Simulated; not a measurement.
LiO

```
CELL_PARAMETERS angstrom
2.53812 0.00000 0.00000
0.00000 2.53812 0.00000
0.00000 0.00000 2.53812
ATOMIC_POSITIONS crystal
Li 0.48935 0.54891 0.46859
O 0.01065 0.95109 0.03141
```

Space group P1; a cell that goes back to a database of computed crystals (as listed there, or changed since), not necessarily the ambient phase; not relaxed (largest force 0.5 eV/Å); computed pressure about −5 GPa in this cell.

Level of theory: Kohn-Sham DFT of a periodic cell, HSE06 form with a typed share of exact exchange, built-in PAW.

**Predict the valence pseudo-density and electron localisation function between the atoms.**

Li–O (1.94 Å): the density is about 0.37 e/Å³ at the midpoint; the ELF peaks at about 0.85 in the valence shell of O, 0.6 Å from its nucleus, and is about 0.50 at the midpoint.
Li–O (2.20 Å): ρ at the midpoint is about 0.2 e/Å³; the ELF peaks at about 0.85 in the valence shell of O, 0.6 Å from its nucleus, and is about 0.40 at the midpoint.

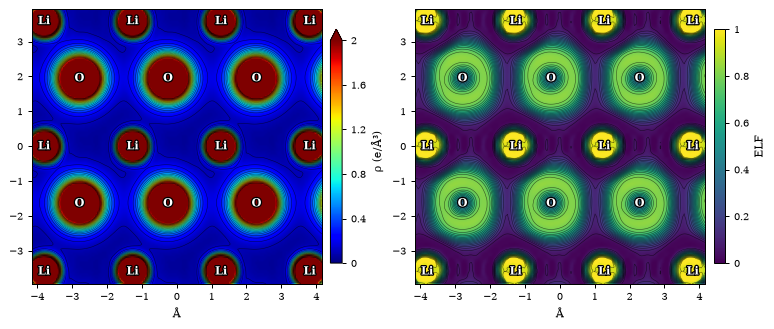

Computed valence pseudo-density and electron localisation function on the (101̄) plane of the conventional cell, in this order. 

In a PAW calculation such maps are meaningful between the atoms, not at the nuclei.

A run of the calculation behind this (2 atoms in its input) took 11 s (wall time) on 2 threads of Arm Neoverse V1, with a peak memory of 0.51 GiB. The command was `dft run input.yaml --threads 2 --pin off --max-ram 5632MiB --backend cpu --events-out ev --progress --plain --runs-dir out`. The host was shared with other jobs. The program was a development build.
